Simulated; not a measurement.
**TiAl: density, localisation and related maps**

Input file:

```
crystal:
  lattice:
    - [2.907897788, 0.0, 0.0]
    - [-1.453948894, 2.518313356, 0.0]
    - [0.0, 0.0, 4.5094589681]
  atoms:
    - { symbol: Ti, position: [0.0, 0.0, 0.0] }
    - { symbol: Al, position: [0.3333333333, 0.6666666667, 0.5] }
basis:
  ecutwfc: 500
kpoints:
  mp_grid: { grid: [24, 24, 14] }
hamiltonian:
  xc: r2scan
scf:
  occupations: { method: gaussian, width: 0.15 }
output:
  forces: true
  stress: true
  eigenvalues: true
  write_density: true
  write_potential: true
  elf: true
  volumetric_format: npy
```

Run with:

```sh
dft run input.yaml --threads 1 --pin off --max-ram 2560MiB --backend cpu --events-out ev --progress --plain --runs-dir out
```

Below, planes, directions and counts refer to the conventional cell (a = 2.91 Å, b = 2.91 Å, c = 4.51 Å, α = 90.00°, β = 90.00°, γ = 120.00°).

Space group P-6m2; a cell that goes back to a database of computed crystals (as listed there, or changed since), not necessarily the ambient phase; computed without spin polarisation.

Method: DFT r2SCAN, scalar-relativistic, plane waves, PAW.

In a PAW calculation such maps are meaningful between the atoms, not at the nuclei.

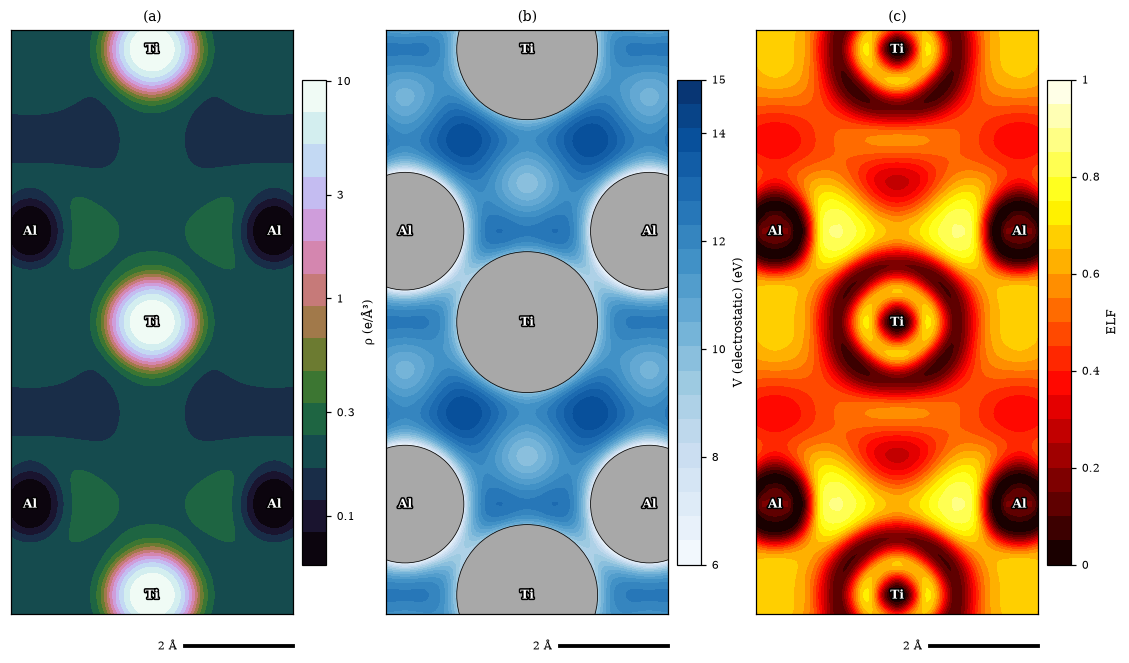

Figure 1. (a) valence charge density (pseudo); (b) electrostatic potential (local pseudopotential plus Hartree) felt by an electron; (c) electron localisation function on the (110) plane of the conventional cell. Grey discs cover the atomic cores in the potential map.

### Read the bonding off the picture.

- The plane passes through Ti and Al nuclei.
- Ti–Al (2.81 Å): the density is about 0.21 e/Å³ at the midpoint; the ELF is about 0.40 at the midpoint.
- Between the atoms the lowest density in this plane is 0.15 e/Å³.
- The features right at Ti lie inside the PAW spheres, where the map follows smoothed inner orbitals and isn't to be read closely.
- Outside the cores the potential energy rises away from the atoms and is highest about 2.0 Å from the nearest atoms; its zero is arbitrary.

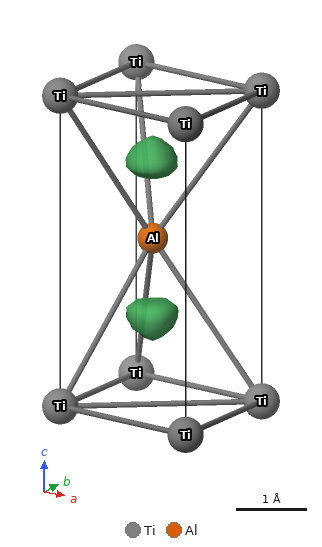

Figure 2. Isosurface of the ELF at 0.8 (green), seen slightly off an axis. Only the valence region is drawn (cores and ρ < 0.01 e/Å³ removed). Sticks mark near contacts.

### What do the ELF domains correspond to?

The ELF exceeds this value in two pockets between the atoms, centred on no nucleus (multi-centre or interstitial), counted in one cell of 2 atoms. Regions shared between cells count once. Along the contacts the grid gives the following. Ti–Ti (2.91 Å): the ELF is about 0.30 at the midpoint (no localised pair shows between them).

### Does the calculation make it a metal, or give it a gap?

It is gapless in this calculation (a metal or semimetal).

The r2SCAN single point behind this (2 atoms in its input) took 1.7 min on one thread of Intel Xeon at 2.5 GHz (Skylake/Cascade Lake), with a peak memory of 0.68 GiB. The host was shared with other jobs. The program was a development build.
